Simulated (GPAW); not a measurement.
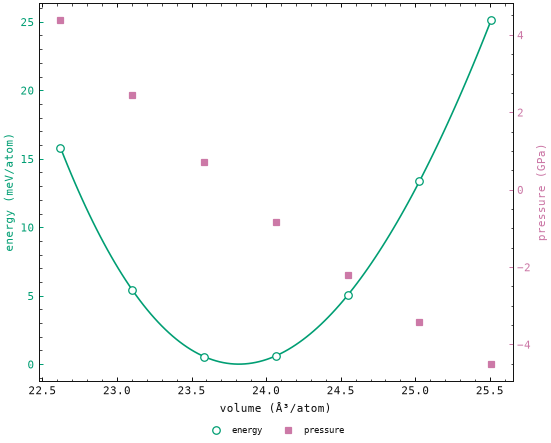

The figure shows the energy and pressure against volume for SnS₂, space group P6_3mc (No. 186).

Cell as given: a = 3.676 Å, b = 3.676 Å, c = 12.339 Å, α = 90.00°, β = 90.00°, γ = 120.00°; 6 atoms.

Method: PAW DFT in plane waves, on a grid or in atomic orbitals, no spin polarisation; energies at scaled volumes of the given cell, shape and fractions fixed, counted from the fit's minimum, third-order Birch-Murnaghan fit (GPAW 26.7.0). Level: PBEsol.

- k mesh: 8×8×3
- occupations: Fermi–Dirac
- smearing width: 0.05 eV
- potentials: PAW data sets made by gpaw setup for the functional
- wave cutoff: 600 eV
- program settings: basis pw

The numbers behind the figure:

```
volume (Å³/atom)  energy (meV/atom)  pressure (GPa)
           22.62              15.81            4.38
           23.10               5.43            2.44
           23.58               0.56            0.71
           24.06               0.60           -0.83
           24.55               5.02           -2.20
           25.03              13.35           -3.42
           25.51              25.12           -4.51
```

Caveats: the atomic fractions, and in a volume scan the shape, are frozen while scaling, which makes layered, chain and framework solids too stiff.

Time and hardware: the PBEsol equation of state behind this (6 atoms in its input) took 4.4 min of wall time on 4 MPI ranks of Arm Neoverse V1. The host was shared, so the time is rough.
